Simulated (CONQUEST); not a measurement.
# A series of single points on YC2

System: YC2 (I4/mmm, 6 atoms in the cell).
Method: Kohn-Sham DFT of a periodic cell, PBEsol, PseudoDojo NC PBEsol, no spin polarisation (CONQUEST 1.3).

The 7 runs differ only in the geometry, by an even scaling of the cell at fixed fractional positions. The structure derives from an entry of the Crystallography Open Database.

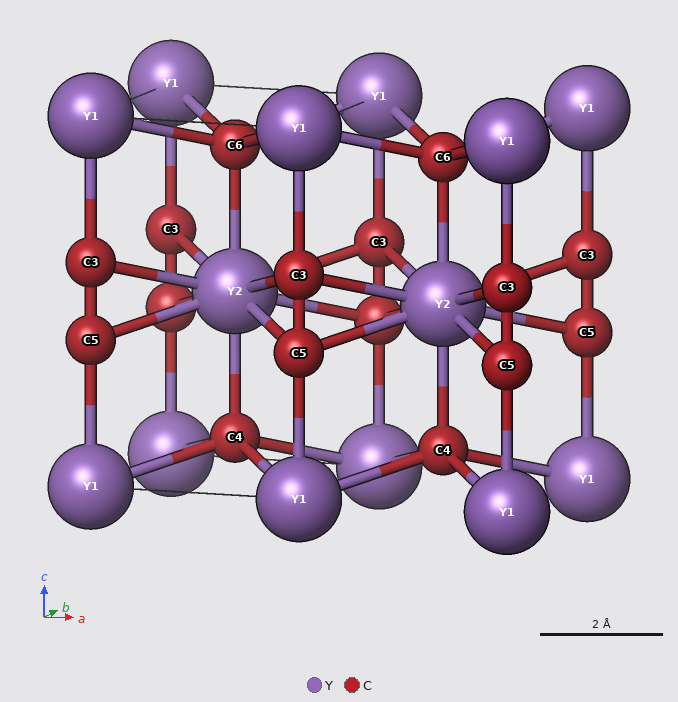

Figure 1. The structure of run 4 (ball-and-stick view of the cell of the calculation, repeated 2 × 1 × 1, seen slightly off an axis; atoms are numbered from 1 in the order of the input). An atom can appear more than once, as a periodic image.

### Input of run 4
```
IO.Title YC2
IO.Coordinates coords.dat
IO.FractionalAtomicCoords T
IO.Iprint 2
IO.Iprint_init 1
General.NumberOfSpecies 2
General.PseudopotentialType hamann
AtomMove.TypeOfRun static
AtomMove.FullStress T
Grid.PointsAlongX 36
Grid.PointsAlongY 36
Grid.PointsAlongZ 60
DM.SolutionMethod diagon
Diag.MPMesh T
Diag.GammaCentred T
Diag.MPMeshX 7
Diag.MPMeshY 7
Diag.MPMeshZ 5
Diag.kT 0.00183747
minE.SCTolerance 1e-6
SC.MaxIters 100
IO.AtomChargeOutput T
%block ChemicalSpeciesLabel
1 88.910 Y
2 12.010 C
%endblock
```

Command:
```bash
OMP_NUM_THREADS=1 Conquest
```

Lattice vectors (Å) and fractional positions of run 4:
```
   3.677100    0.000000    0.000000
   0.000000    3.677100    0.000000
   0.000000    0.000000    6.188200
Y   0.000000  0.000000  0.000000
Y   0.500000  0.500000  0.500000
C   0.000000  0.000000  0.604900
C   0.500000  0.500000  0.104900
C   0.000000  0.000000  0.395100
C   0.500000  0.500000  0.895100
```

Run 5 has the same physical settings and fractional positions; its lattice vectors (Å) are:
```
   3.701452    0.000000    0.000000
   0.000000    3.701452    0.000000
   0.000000    0.000000    6.229183
```

### Results, with one run withheld

| run | volume per atom (Å³) | free energy per atom, from the lowest run given (meV) | pressure (GPa) |
| --- | --- | --- | --- |
| 1 | 13.108 | 20.88 | 9.37 |
| 2 | 13.387 | 8.00 | 5.53 |
| 3 | 13.666 | 1.24 | 2.33 |
| 4 | 13.945 | 0.00 | −0.95 |
| 5 | 14.224 | ? | ? |
| 6 | 14.503 | 12.92 | −6.29 |
| 7 | 14.782 | 25.80 | −8.52 |

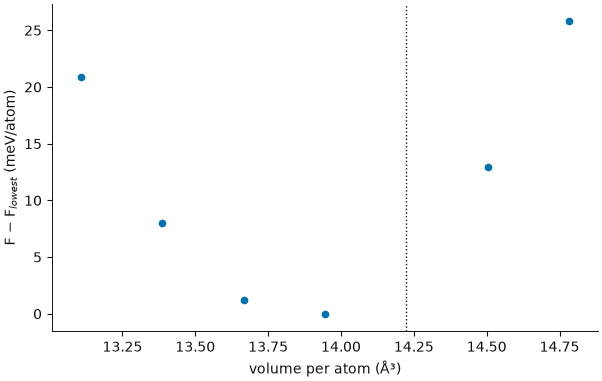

Figure 2. Free energy per atom of the runs given; the dotted line marks run 5.

Fit the runs given and predict run 5.

A cubic polynomial in V^(−2/3) (the Birch–Murnaghan form), fitted to the 6 runs given, misses them by at most 0.09 meV per atom. With x = V^(−2/3) − 0.17316 Å⁻², it reads F = −0.125 − 125.15 x + 4.8853e+05 x² − 5.7802e+05 x³ (meV per atom). At run 5 it gives 4.12 meV per atom, and the run itself gives 4.21. The slope of the fit gives a pressure −dF/dV of −3.70 GPa there, and the run prints −3.74 GPa. The fit has its minimum at 13.863 Å³ per atom, where V d²F/dV² gives 151 GPa. Cell shape and fractional positions are held, so this is the stiffness under even scaling; the relaxed bulk modulus wasn't computed.

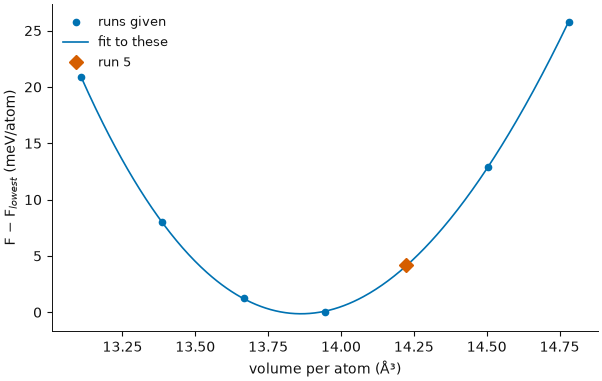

Figure 3. The fit and the withheld run.

### Some lines of the output (run 5)
```
[...]
          DFT Total Energy                 :      -105.554641528160005 Ha
          Free Energy (E-TS)               :      -105.580464612641222 Ha
          DFT Total Energy                 :      -105.578557287502107 Ha
          Free Energy (E-TS)               :      -105.579486148585758 Ha
          DFT Total Energy                 :      -105.578715020056876 Ha
          Free Energy (E-TS)               :      -105.579394619871351 Ha
          DFT Total Energy                 :      -105.578861630618817 Ha
          Free Energy (E-TS)               :      -105.579392891833351 Ha
          DFT Total Energy                 :      -105.578863191991246 Ha
          Free Energy (E-TS)               :      -105.579393464851620 Ha
          DFT Total Energy                 :      -105.578863793355325 Ha
      | Free Energy as E-TS      =      -105.579393464851620 Ha
      |* DFT total energy        =      -105.578863793355325 Ha
    force: Average pressure:     -3.74066822 GPa
```

Notes: With a small basis of atomic orbitals these values can differ much from converged plane-wave results.

Cost: 7 timed runs behind this (PBEsol equation of state) needed 91 s to 1.7 min of wall time each (median 93 s), on one thread of Intel Xeon 6975P-C (Granite Rapids). The hosts were shared with other jobs, which can slow a run.
